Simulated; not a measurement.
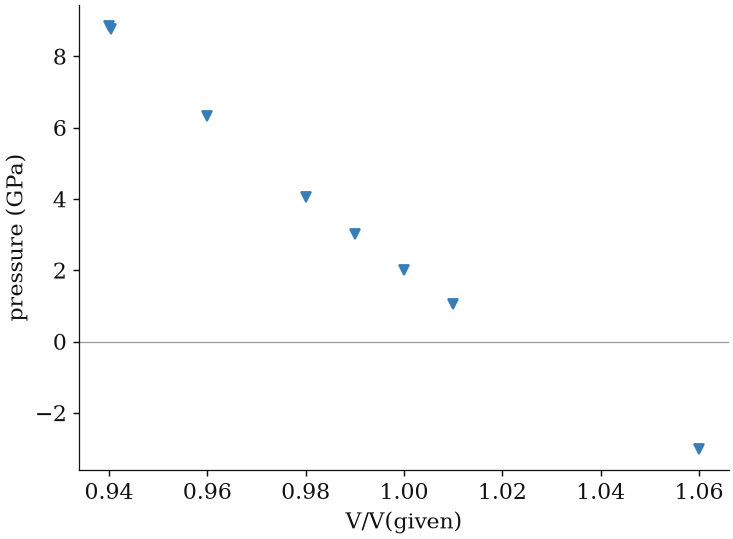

The figure shows the pressure against V/V(given) for Si, space group Fd-3m (No. 227).

Cell as given: a = 3.840 Å, b = 3.840 Å, c = 3.840 Å, α = 60.00°, β = 60.00°, γ = 60.00°; 2 atoms.

How it was computed, with an electronic-structure code: periodic Kohn-Sham DFT of a crystal at fixed atoms, scaled to the stated factor times the given cell; pressure positive in compression. Level: PBE.

- method: frozen-core PAW
- relativity: scalar
- k mesh: 11×11×11
- occupations: Fermi–Dirac
- smearing width: 0.08 eV
- wave cutoff: 420 eV
- PAW set: soft_2

V(given) is 20.02 Å³/atom.

The points at V/V(given) 0.9700, 1.0200, 1.0300 and 1.0400 are left out of the plot. What values does the calculation give there?

| V/V(given) | pressure (GPa) |
| --- | --- |
| 0.9700 | 5.2 |
| 1.0200 | 0.2 |
| 1.0300 | −0.7 |
| 1.0400 | −1.5 |

Time and hardware: 12 timed runs behind this (inputs of 2 atoms) took 1.4 to 24 s of wall time each (median 1.7 s), on one thread of Intel Xeon Platinum 8488C (Sapphire Rapids). The hosts were shared, and the program was a development build.
